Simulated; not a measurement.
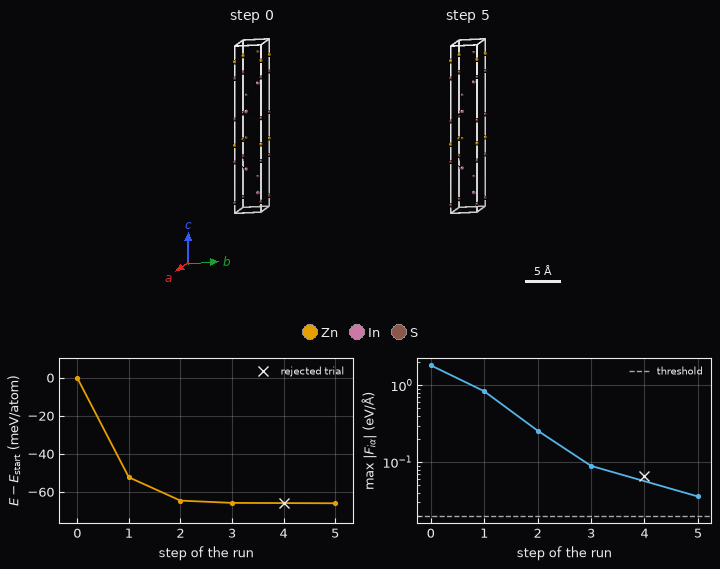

First and last geometry of a relaxation of crystalline ZnIn₂S₄ (set up in P6_3mc), with the history of the run. Style: ball-and-stick. Shown: the cell of the calculation, slightly off an axis.

Level of theory: DFT, PBE, plane-wave PAW, default files, scalar-relativistic.

Input
```yaml
crystal:
  lattice:
    - [3.8500009506, 0.0, 0.0]
    - [-1.9250004753, 3.3341986279, 0.0]
    - [0.0, 0.0, 24.68]
  atoms:
    - { symbol: Zn, position: [0.0, 0.0, 0.406] }
    - { symbol: Zn, position: [0.0, 0.0, 0.906] }
    - { symbol: In, position: [0.3333333333, 0.6666666667, 0.094] }
    - { symbol: In, position: [0.6666666667, 0.3333333333, 0.594] }
    - { symbol: In, position: [0.6666666667, 0.3333333333, 0.25] }
    - { symbol: In, position: [0.3333333333, 0.6666666667, 0.75] }
    - { symbol: S, position: [0.6666666667, 0.3333333333, 0.438] }
    - { symbol: S, position: [0.3333333333, 0.6666666667, 0.938] }
    - { symbol: S, position: [0.0, 0.0, 0.0625] }
    - { symbol: S, position: [0.0, 0.0, 0.5625] }
    - { symbol: S, position: [0.3333333333, 0.6666666667, 0.194] }
    - { symbol: S, position: [0.6666666667, 0.3333333333, 0.694] }
    - { symbol: S, position: [0.0, 0.0, 0.306] }
    - { symbol: S, position: [0.0, 0.0, 0.806] }
kpoints:
  mp_grid: { grid: [10, 10, 2] }
scf:
  occupations: { method: fermi_dirac, width: 0.05 }
hamiltonian:
  xc: pbe
  pseudopotentials: { kind: paw }
output:
  forces: true
  stress: true
  populations: true
  efg:
    quadrupole_moments_barn: { Zn: 0.122, In: 0.772, S: -0.0694 }
    contact_densities: true
  write_density: true
  write_potential: true
  elf: true
  volumetric_format: npy
relax:
  f_tol: 0.02
  max_steps: 60
```

Launched with:
```bash
dft run input.yaml --threads 1 --pin off --max-ram 2560MiB --backend cpu --events-out ev --progress --plain --runs-dir out
```

### What do the curves and the structures tell?

The run was cut off at its time limit before it had confirmed the relaxation, so the last structure need not be the relaxed one. Over 4 accepted moves (5 points after the start) the energy falls by 65.9 meV per atom. The largest force component goes from 1.8 to 0.036 eV/Å. The line search rejected the trial step at point 4 of the run, counted from 0. The largest moves, 0.31 Å, are those of S9 and S10. S9 goes along −c. By element the largest moves are S 0.31 Å, In 0.16 Å, Zn 0.15 Å. The cell stays as it was. Some distances before and after: In3–S9 2.355 → 2.483 Å, Zn1–S13 2.468 → 2.563 Å, In5–S11 2.617 → 2.704 Å, Zn1–S7 2.359 → 2.292 Å. Among the angles between lasting bonds that change: In4–S10–In4 109.7° → 101.7°, S10–In4–S10 109.7° → 101.7°, S10–In4–S12 109.3° → 116.5°. The space group stays P6_3mc (No. 186).

```tsv
step	E − E(0), meV/atom	largest force component, eV/Å	note
0	0.00	1.8264	
1	-52.27	0.8397	
2	-64.53	0.2576	
3	-65.74	0.0895	
4	-65.71	0.0664	rejected
5	-65.93	0.0357
```

The run behind this (14 atoms in its input) was stopped at its time limit after 5.1 min of wall time on one thread of Intel Xeon Platinum 8375C (Ice Lake). The host was shared with other jobs. The program was a development build.
